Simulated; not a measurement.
# Calculations on W₁₅S₂₈

## 1. Relaxation

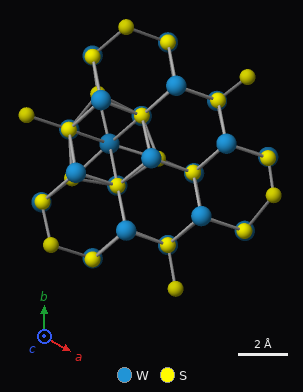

This is the input geometry for a relaxation of a defect cell of composition W15S28 (cell charge +1). A ball-and-stick model of the atoms within 5.8 Å of the atom that moves most (axes of the cell of the calculation), seen along the c axis.

Case: W interstitial, charge +1, atoms relaxed at the host's cell.

Computed with an electronic-structure code, DFT PBE+D3(BJ), scalar-relativistic, plane waves, PAW.

Settings: plane-wave cutoff 420 eV; k-point mesh 2 × 2 × 2; occupations gaussian; smearing width 0.01 eV; collinear spin; atoms relaxed in a fixed cell; force threshold 0.025 eV/Å; at most 45 steps.

```
CELL_PARAMETERS angstrom
7.88522 -2.73152 0.00000
-6.30818 -5.46304 0.00000
0.00000 0.00000 -12.14483
ATOMIC_POSITIONS crystal
W 0.09539 0.61903 0.24662
W 0.38097 0.47636 0.24662
W 0.95227 0.19108 0.24868
W 0.66667 0.33333 0.24838
W 0.23882 0.04773 0.24868
W 0.80892 0.76118 0.24868
W 0.52364 0.90461 0.24662
W 0.33333 0.66667 0.74368
W 0.61306 0.51760 0.73892
W 0.18418 0.22859 0.74882
W 0.90454 0.38694 0.73892
W 0.48240 0.09546 0.73892
W 0.04441 0.81582 0.74882
W 0.77141 0.95559 0.74882
S 0.09552 0.62304 0.87303
S 0.37696 0.47248 0.87303
S 0.93561 0.21324 0.88758
S 0.66667 0.33333 0.86994
S 0.27763 0.06439 0.88758
S 0.78676 0.72237 0.88758
S 0.52752 0.90448 0.87303
S 0.33333 0.66667 0.37612
S 0.61694 0.52286 0.37777
S 0.19108 0.23903 0.37734
S 0.90592 0.38306 0.37777
S 0.47714 0.09408 0.37777
S 0.04795 0.80892 0.37734
S 0.76097 0.95205 0.37734
S 0.09963 0.62841 0.61504
S 0.37159 0.47122 0.61504
S 0.95388 0.18927 0.61672
S 0.66667 0.33333 0.60837
S 0.23539 0.04612 0.61672
S 0.81073 0.76461 0.61672
S 0.52878 0.90037 0.61504
S 0.33333 0.66667 0.11631
S 0.61878 0.52280 0.11790
S 0.18458 0.23075 0.11656
S 0.90401 0.38122 0.11790
S 0.47720 0.09599 0.11790
S 0.04618 0.81542 0.11656
S 0.76925 0.95382 0.11656
W 0.00000 0.00000 0.94997
```

Where does the relaxation end?

Answer. Over 7 geometry steps the energy falls by 0.100 eV per cell of the calculation. The largest force component goes from 0.6 to 0.01 eV/Å. The largest moves, 0.13 Å, are those of S17, S19 and S20. S19 goes along [−1 −3 0]. By element the largest moves are S 0.13 Å, W 0.06 Å. The lattice vectors keep their values. Among the contacts that change: W10–S17 2.626 → 2.509 Å, W10–S19 2.529 → 2.599 Å, S38–W43 2.685 → 2.633 Å, W10–W43 3.006 → 3.034 Å. Among the angles between lasting bonds that change: S17–W11–S32 135.3° → 139.1°, S17–W14–S34 144.6° → 141.1°, S17–W11–S29 138.4° → 134.9°. Cost: 12 min on 4 threads of Arm Neoverse N1, with other jobs on the host, peak memory 3.7 GiB.

The end point in the same view:

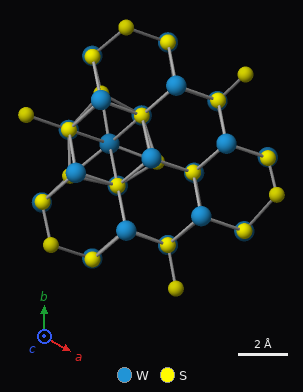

Limits of the set-up: the k-point mesh may be coarse for a cell with partly filled bands; the periodic images lie only 8.3 Å apart, so the values are limited by the cell's size; the cell is charged, on a uniform background, and energies carry no finite-size correction.

## 2. Relaxation

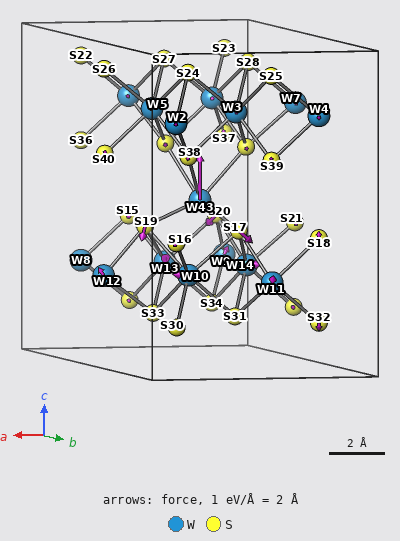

Starting geometry of a defect cell of composition W$_{15}$S$_{28}$ (cell charge +3) with the computed forces as purple arrows. The picture is a ball-and-stick view of the cell of the calculation (origin shifted), seen from a free direction.

Case: W interstitial, charge +3, atoms relaxed at the host's cell.

Method: DFT PBE+D3(BJ), scalar-relativistic, plane waves, PAW. Settings: plane-wave cutoff 420 eV; k-point mesh 2 × 2 × 2; occupations gaussian; smearing width 0.01 eV; collinear spin; atoms relaxed in a fixed cell; force threshold 0.025 eV/Å; at most 45 steps.

Question: Is this structure relaxed? If not, where do the atoms go?

Answer: It isn't relaxed: the largest force vector, on a W atom, is 0.87 eV/Å. The final displacements follow the starting forces only in part (cosine between the two patterns 0.40). The energy falls by 1.014 eV per cell of the calculation in 6 accepted moves (7 points after the start). The largest force component goes from 0.87 to 0.013 eV/Å. 1 step only repeated the SCF at the same geometry. The atom that moves furthest is a W atom (0.44 Å along +c). Largest moves by element: W 0.44 Å, S 0.35 Å. The cell stays as it was. Near-neighbour distances that change, for instance: W–W 3.077 → 3.638 Å, S–W 2.591 → 2.413 Å, S–W 2.259 → 2.413 Å, W–W 3.085 → 3.189 Å. Among the angles between lasting bonds that change: S–W–S 156.1° → 179.9°, W–S–W 155.5° → 179.0°, S–W–S 105.4° → 82.2°. The run took 11 min on 4 threads of Arm Neoverse N1 (shared host), peak memory 3.6 GiB.

Limits of the set-up: the periodic images lie only 8.3 Å apart, so the values are limited by the cell's size; the cell is charged, on a uniform background, and energies carry no finite-size correction.

## 3. Defect

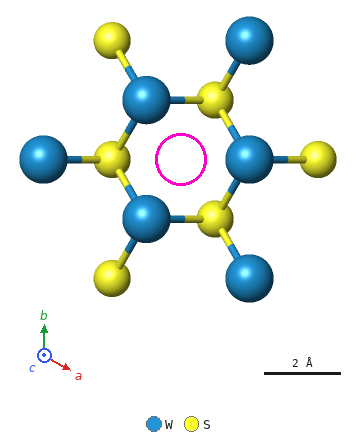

Perfect WS2. Style: ball-and-stick. Shown: the atoms within 4.6 Å of one point, in a slice 4.2 Å thick across the line of sight, along the c axis.

The calculation used DFT PBE+D3(BJ), scalar-relativistic, plane waves, PAW. Set-up: plane-wave cutoff 420 eV; k-point mesh 2 × 2 × 2; occupations gaussian; smearing width 0.01 eV; no spin polarisation. The cell is small and the k-mesh coarse, so the numbers are rough. The axes drawn are those of the host's conventional cell.

An extra tungsten atom is put between the host's atoms (an interstitial) at the ringed place, in charge state 0. The supercell has 42 sites, and the atoms are relaxed at the host's cell.

How do the neighbours respond?

The W atom starts with 3 W at 1.95 Å, 3 S at 2.02 Å around its place and ends with 3 S at 2.23 Å. Of the host's atoms, a sulfur atom moves furthest from its site, by 0.32 Å. The W atom itself moves about 1.77 Å from where it was put, the exact value depending on how a shift of the host is counted. Relaxing the atoms from the host's sites lowers the energy by 23.89 eV. At a tolerance of 0.02 Å the relaxed supercell has space group P3.

The relaxed defect, seen from the same direction:

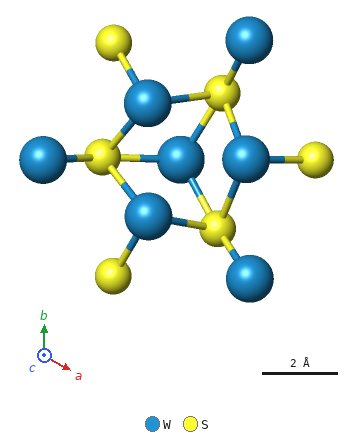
